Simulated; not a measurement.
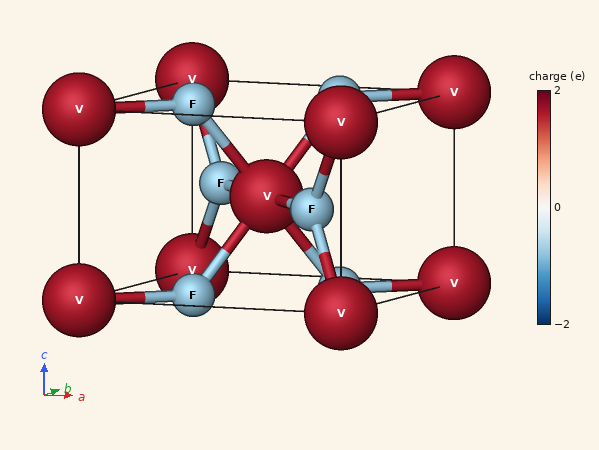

Ball-and-stick drawing of the structure, looking slightly off an axis. Thin lines show the simulation cell, with boundary atoms drawn in all their periodic places. The atoms of this VF2 cell are coloured by their Bader charge.

Electronic-structure method: unnamed code, DFT, PAW plane waves, PBE+U. Parameters: a cutoff energy of 420 eV, a 5×5×7 mesh of k-points, tetrahedron occupations, U_eff = 1.51 eV on V d, collinear spins. The state is antiferromagnetic.

Interpret the colouring.

Most positive: V; most negative: F. Charges: about V +1.6 e; F -0.8 e.

Note that this is a structure as deposited in the Crystallography Open Database, scaled to 97.0 % of the listed volume, and that it hasn't been relaxed. An electronic-structure calculation with the program was run on it.

Timing: the run behind this (6 atoms in its input) took 98 s of wall time on one thread (processor not recorded). The program was a development build.
